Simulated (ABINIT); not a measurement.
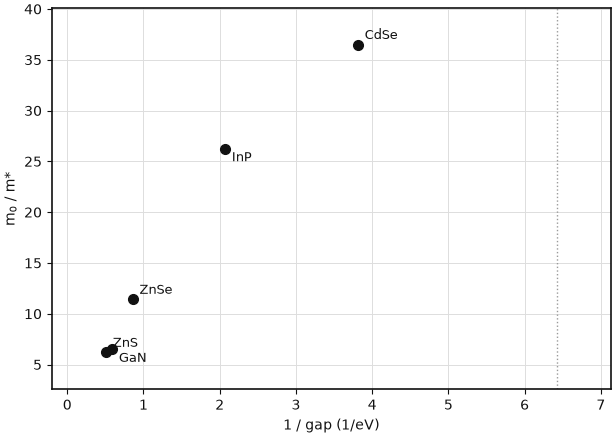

Inverse electron mass at the conduction-band bottom at Γ (harmonic mean of the principal masses, from density-functional perturbation theory in ABINIT) against the inverse direct gap on the same cell, functional and potentials, for zincblende compounds. No spin polarisation, no spin-orbit coupling; potentials: JTH PAW LDA v2.0, PseudoDojo NC SR LDA v0.4.1 standard, PseudoDojo NC SR PBE v0.5 stringent and PseudoDojo NC SR PBEsol v0.4.1 standard.

| compound | functional | a (Å) | gap at Γ (eV) | m*/m0 |
| --- | --- | --- | --- | --- |
| CdSe | LDA | 6.141 | 0.262 | 0.0274 |
| InP | LDA | 5.861 | 0.484 | 0.038 |
| ZnSe | PBEsol | 5.668 | 1.168 | 0.088 |
| GaN | PBEsol | 4.507 | 1.705 | 0.154 |
| ZnS | PBEsol | 5.404 | 1.975 | 0.161 |

Question: GaAs (PBE, a = 5.747 Å) has a gap of 0.156 eV (dotted line). Estimate its electron mass.

Answer: The two-band k·p rule m0/m* = 1 + Ep/Eg turns each pair into an energy Ep: CdSe 9.3, InP 12.2, ZnSe 12.2, GaN 9.4 and ZnS 10.3 eV, with a median of 10.3 eV. Ep varies from compound to compound, so the gap fixes the mass only roughly. With the median, m*/m0 = 1/(1 + 10.3/0.156) = 0.0150. The run gives 0.0095 (Ep = 16.2 eV), so the estimate is 57 % high.

This Ep is only what the two-band rule gives at this level of theory; tabulated Kane energies are larger. An understated gap makes such a mass too light. Spin-orbit coupling is left out, which matters for In, Se and As. The usual form of CdSe is wurtzite, though both occur. The usual form of GaN is wurtzite.

Timing: 12 timed runs behind this (inputs of 2 atoms) needed 9 s to 7.5 min of wall time each (median 34 s), on 1 to 4 threads or MPI ranks of various AMD EPYC and Arm Neoverse processors. Of these: LDA single point (2 runs), 9 to 12 s each on one thread; PBEsol single point (3 runs), 18 to 51 s each on 1 to 4 threads or MPI ranks; PBE single point, 2.2 min on one thread. Launch command of the longest: `abinit run.abi > log 2>&1`. This isn't a like-for-like benchmark. The hosts were shared, so the times are rough.
